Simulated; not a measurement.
# Calculations on Al16PO23 and related structures

**1. Relaxation**

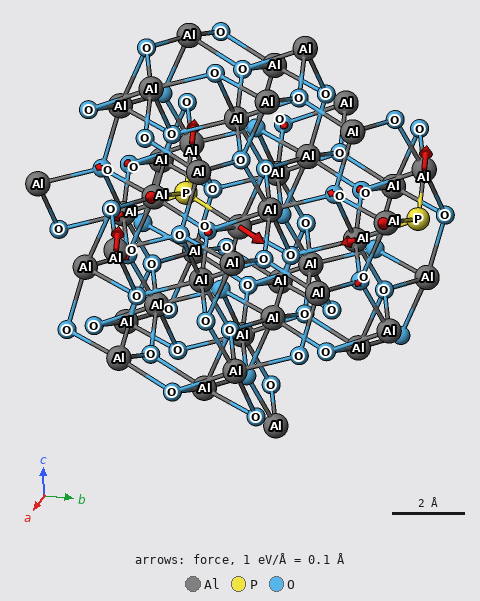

Starting geometry of a defect cell of composition Al₁₆PO₂₃ (cell charge −1) with the computed forces as red arrows. The picture is a ball-and-stick view of the atoms within 5.8 Å of the atom that moves most (axes of the cell of the calculation (origin shifted)), seen from a free direction.

The calculation used DFT, PBE, plane-wave PAW, default files, scalar-relativistic. Settings: plane-wave cutoff 420 eV; k-point mesh 3 × 3 × 3; occupations fermi dirac; smearing width 0.01 eV; no spin polarisation; atoms relaxed in a fixed cell; force threshold 0.03 eV/Å; at most 40 steps.

Is this structure relaxed? If not, where do the atoms go?

Answer. It isn't relaxed: the largest force vector, on Al atoms, is 9.12 eV/Å. The final displacements follow the starting forces only in part (cosine between the two patterns 0.80). Over 5 geometry steps the energy falls by 3.768 eV per cell of the calculation. Largest force component: 6.9 eV/Å at the start, 0.0088 eV/Å at the end. The largest moves, 0.28 Å, are those of Al atoms. By element the largest moves are Al 0.28 Å, P 0.13 Å, O 0.12 Å. The cell stays as it was. Some distances before and after: Al–P 1.854 → 2.064 Å, Al–O 1.973 → 1.789 Å, Al–P 1.973 → 2.144 Å, Al–O 1.973 → 2.104 Å. Among the angles between lasting bonds that change: O–Al–O 90.7° → 99.3°, P–Al–O 101.2° → 93.0°, Al–O–Al 132.2° → 140.0°. Cost: 4.6 min on 1 thread of Arm Neoverse V2, with other jobs on the host, peak memory 0.87 GiB.

Limits of the set-up: the periodic images lie only 7.0 Å apart, so the values are limited by the cell's size; the cell is charged, on a uniform background, and energies carry no finite-size correction.

**2. Relaxation**

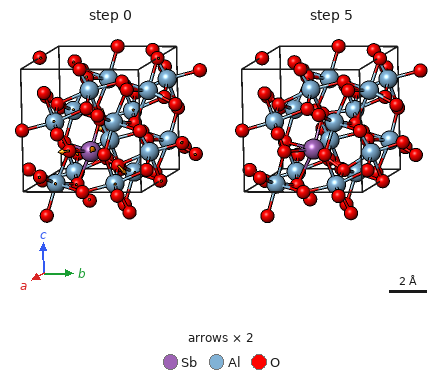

The structure of a defect cell of composition Al15SbO24 before (left) and after (right) a relaxation, at one scale. The orange arrows give the displacements, magnified 2 times.

Style: ball-and-stick. Shown: the cell of the calculation (origin shifted), slightly off an axis.

Method: DFT, PBE, plane-wave PAW, default files, scalar-relativistic. (plane-wave cutoff 420 eV; k-point mesh 3 × 3 × 3; occupations fermi dirac; smearing width 0.01 eV; no spin polarisation; atoms relaxed in a fixed cell; force threshold 0.03 eV/Å; at most 40 steps)

Question: Describe what moved and what it gained.

Answer: The largest moves, 0.37 Å, are those of O atoms. By element the largest moves are O 0.37 Å, Sb 0.32 Å, Al 0.08 Å. The cell doesn't change. Near-neighbour distances that change, for instance: O–Sb 1.973 → 2.275 Å, O–Sb 1.854 → 2.089 Å, Al–O 1.973 → 1.874 Å, Al–O 1.973 → 2.041 Å. Among the angles between lasting bonds that change: O–Sb–O 164.3° → 146.3°, Sb–O–Al 132.2° → 115.3°, Al–O–Al 132.2° → 148.7°. Over 5 geometry steps the energy falls by 5.893 eV per cell of the calculation. Largest force component: 7.6 eV/Å at the start, 0.027 eV/Å at the end. Cost: 3.5 min on 1 thread of Arm Neoverse V1, on a shared host, peak memory 0.8 GiB.

Limits of the set-up: the periodic images lie only 7.0 Å apart, so the values are limited by the cell's size.

**3. Defect**

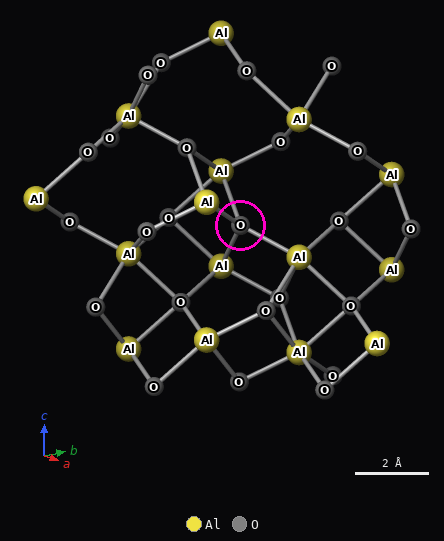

Perfect Al2O3. Style: ball-and-stick. Shown: the atoms within 5.8 Å of one point, in a slice 3.4 Å thick across the line of sight, slightly off an axis.

Level of theory: DFT, PBE, plane-wave PAW, default files, scalar-relativistic. Set-up: plane-wave cutoff 420 eV; k-point mesh 3 × 3 × 3; occupations fermi dirac; smearing width 0.01 eV; no spin polarisation. A uniform background neutralises the charged cell. The axes drawn are those of the host's conventional cell.

An oxygen atom is replaced by phosphorus at the ringed place, in charge state −1. The supercell has 40 sites, and the atoms are relaxed at the host's cell.

How do the neighbours respond?

Answer. In the host the O atom has 4 Al at 1.85 to 1.97 Å; the P atom ends with 4 Al at 2.06 to 2.14 Å. Of the host's atoms, an aluminium atom moves furthest from its site, by 0.28 Å. The P atom itself moves about 0.15 Å from where it was put, the exact value depending on how a shift of the host is counted. Relaxing the atoms from the host's sites lowers the energy by 3.77 eV.

The relaxed defect, seen from the same direction:

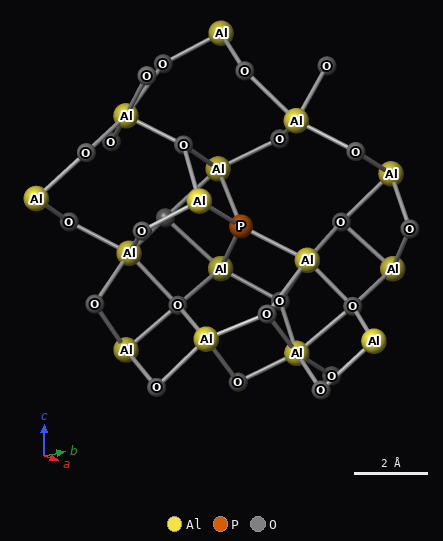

Limits of the set-up: the periodic images lie only 7.0 Å apart, so the values are limited by the cell's size; the cell is charged, on a uniform background, and energies carry no finite-size correction.
